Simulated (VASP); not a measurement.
**A series of single points on ZnCu**

System: ZnCu (Pm-3m, 2 atoms in the cell).
Method: Kohn-Sham DFT of a periodic cell, PBE, VASP PAW PBE potentials, recommended, no spin polarisation (VASP 6.6.1).

The 7 runs differ only in the geometry, by an even scaling of the cell at fixed fractional positions. The structure derives from an entry of the Crystallography Open Database.

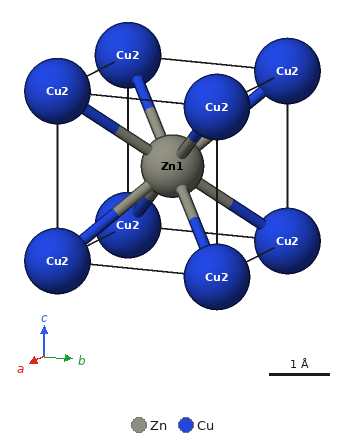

Figure 1. The structure of run 4 (ball-and-stick view of the cell of the calculation, seen slightly off an axis; atoms are numbered from 1 in the order of the input).

**INCAR of run 4**
```
PREC = Accurate
ENCUT = 520
EDIFF = 1E-7
ISMEAR = -1
SIGMA = 0.05
LREAL = False
LASPH = True
NELM = 80
ALGO = Normal
ISIF = 2
LWAVE = False
LCHARG = False
GGA = PE
NBANDS = 18
```

**KPOINTS of run 4**
```
Automatic mesh
0
Gamma
  9 9 9
```

**POSCAR of run 4**
```
ZnCu
1.0
    2.9450000000      0.0000000000      0.0000000000
    0.0000000000      2.9450000000      0.0000000000
    0.0000000000      0.0000000000      2.9450000000
Zn Cu
1 1
Direct
    0.5000000000      0.5000000000      0.5000000000
    0.0000000000      0.0000000000      0.0000000000
```

Command:
```bash
cat potpaw_PBE.64/Zn/POTCAR potpaw_PBE.64/Cu/POTCAR > POTCAR
mpirun -np 1 vasp_std > vasp.out
```

Run 5 has the same physical settings and fractional positions; its lattice vectors (Å) are:
```
   2.964504    0.000000    0.000000
   0.000000    2.964504    0.000000
   0.000000    0.000000    2.964504
```

**Results, with one run withheld**

```tsv
run	volume per atom (Å³)	free energy per atom, from the lowest run given (meV)	pressure (GPa)
1	12.005	38.30	12.32
2	12.260	21.41	8.88
3	12.516	9.68	5.81
4	12.771	2.53	3.10
5	13.026	?	?
6	13.282	0.00	−1.44
7	13.537	3.79	−3.35
```

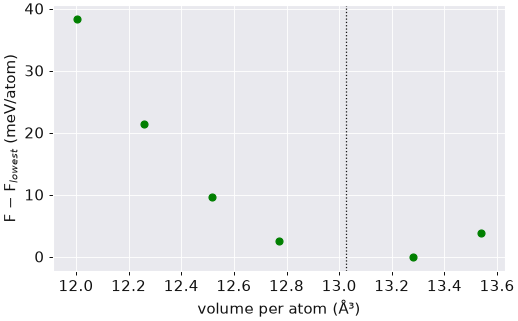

Figure 2. Free energy per atom of the runs given; the dotted line marks run 5.

Estimate the energy of run 5 from the others.

A cubic polynomial in V^(−2/3) (the Birch–Murnaghan form), fitted to the 6 runs given, misses them by at most 0.02 meV per atom. With x = V^(−2/3) − 0.18362 Å⁻², it reads F = 3.8651 + 2452.4 x + 3.2949e+05 x² + 8.7867e+05 x³ (meV per atom). At run 5 it gives −0.54 meV per atom, and the run itself gives −0.55. The slope of the fit gives a pressure −dF/dV of 0.75 GPa there, and the run prints 0.70 GPa. The two needn't agree exactly: the fit is approximate, and the printed stress carries an error of its own. The fit has its minimum at 13.112 Å³ per atom, where V d²F/dV² gives 112 GPa: the bulk modulus at this level, since symmetry fixes the shape and the positions.

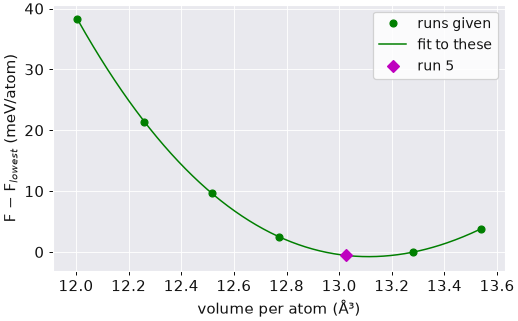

Figure 3. The fit and the withheld run.

**OSZICAR and lines of OUTCAR (run 5)**
```
N       E                     dE             d eps       ncg     rms          rms(c)
DAV:   1     0.116141147035E+03    0.11614E+03   -0.11164E+04  1340   0.208E+03
DAV:   2    -0.106015353958E+01   -0.11720E+03   -0.11206E+03  1266   0.301E+02
DAV:   3    -0.602673711061E+01   -0.49666E+01   -0.49349E+01  1454   0.761E+01
DAV:   4    -0.606656641405E+01   -0.39829E-01   -0.39816E-01  1478   0.627E+00
DAV:   5    -0.606711440836E+01   -0.54799E-03   -0.54799E-03  1424   0.754E-01    0.938E+00
DAV:   6    -0.596522564139E+01    0.10189E+00   -0.14571E+01  1348   0.903E+01    0.612E+00
DAV:   7    -0.501204094618E+01    0.95318E+00   -0.31790E+00  1362   0.860E+01    0.216E+00
DAV:   8    -0.501080905847E+01    0.12319E-02   -0.13417E-01  1736   0.489E+00    0.119E+00
DAV:   9    -0.500237426615E+01    0.84348E-02   -0.11899E-02  1380   0.240E+00    0.563E-02
DAV:  10    -0.500237534887E+01   -0.10827E-05   -0.75045E-04  1924   0.555E-01    0.494E-02
DAV:  11    -0.500236505320E+01    0.10296E-04   -0.10766E-04  1446   0.293E-01    0.929E-03
DAV:  12    -0.500236346746E+01    0.15857E-05   -0.87544E-06  1604   0.627E-02    0.829E-04
DAV:  13    -0.500236321505E+01    0.25240E-06   -0.27716E-07  1282   0.583E-03    0.112E-03
DAV:  14    -0.500236326841E+01   -0.53356E-07   -0.12270E-08   694   0.256E-03
   1 F= -.50023633E+01 E0= -.50001452E+01  d E =-.443617E-02
[... from OUTCAR:]
  free energy    TOTEN  =        -5.00236327 eV
  energy without entropy =       -4.99792709  energy(sigma->0) =       -5.00014518
 E-fermi :   5.4203     XC(G=0): -12.2908     alpha+bet :-10.4308
  free  energy   TOTEN  =        -5.0023632684 eV
  energy  without entropy=       -4.9979270938  energy(sigma->0) =       -5.00014518
```

Wall time of the runs with 2 atoms in the input: PBE equation of state (6 runs), 20 to 27 s each; PBE single point, 30 s. They ran on one MPI rank of AMD EPYC 7R43 (Zen 3). Each time covers all that its run computed. The hosts were shared with other jobs.
